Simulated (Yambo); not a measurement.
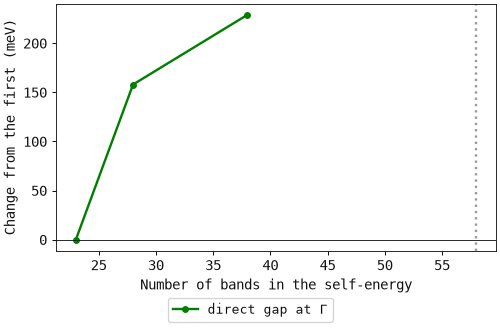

G0W0 gaps of zincblende CdTe, space group F-43m (No. 216), 2 atoms in the primitive cell (cubic a = 6.410 Å) as the number of bands in the self-energy is raised, all else fixed. Method: PBE, PseudoDojo 0.4.1 SR PBE standard, no spin polarisation, no spin-orbit coupling, 2×2×2 k mesh, 1388 eV cutoff, fixed occupations (Yambo).

| number of bands in the self-energy | direct gap at Γ (eV) |
| --- | --- |
| 23 | 2.058 |
| 28 | 2.216 |
| 38 | 2.287 |

Question: Estimate the values at 58 (dotted line), and the limit.

Answer: Lines in 1/N (N being the number of bands in the self-energy) through the last three points give 2.423 eV for the direct gap at Γ. The run gives 2.307 eV. The same form through the last three runs, this one included, points to 2.40 eV in the limit of this setting, but the form missed the last run by 0.12 eV, so that limit is no better.

The k mesh is coarse (spacing up to 0.85 Å⁻¹), so the values aren't converged. The potentials hold a filled d shell without the s and p states of that shell, which can shift GW and Hartree-Fock gaps by tenths of an eV. Spin-orbit coupling is left out, which matters for Te. The settings that aren't varied aren't converged either.

Cost: 4 timed runs behind this (inputs of 2 atoms) took 4.5 to 24 s of wall time each, on one thread of Arm Neoverse V2. The hosts were shared with other jobs, which can slow a run. The ground-state runs before Yambo's aren't counted.
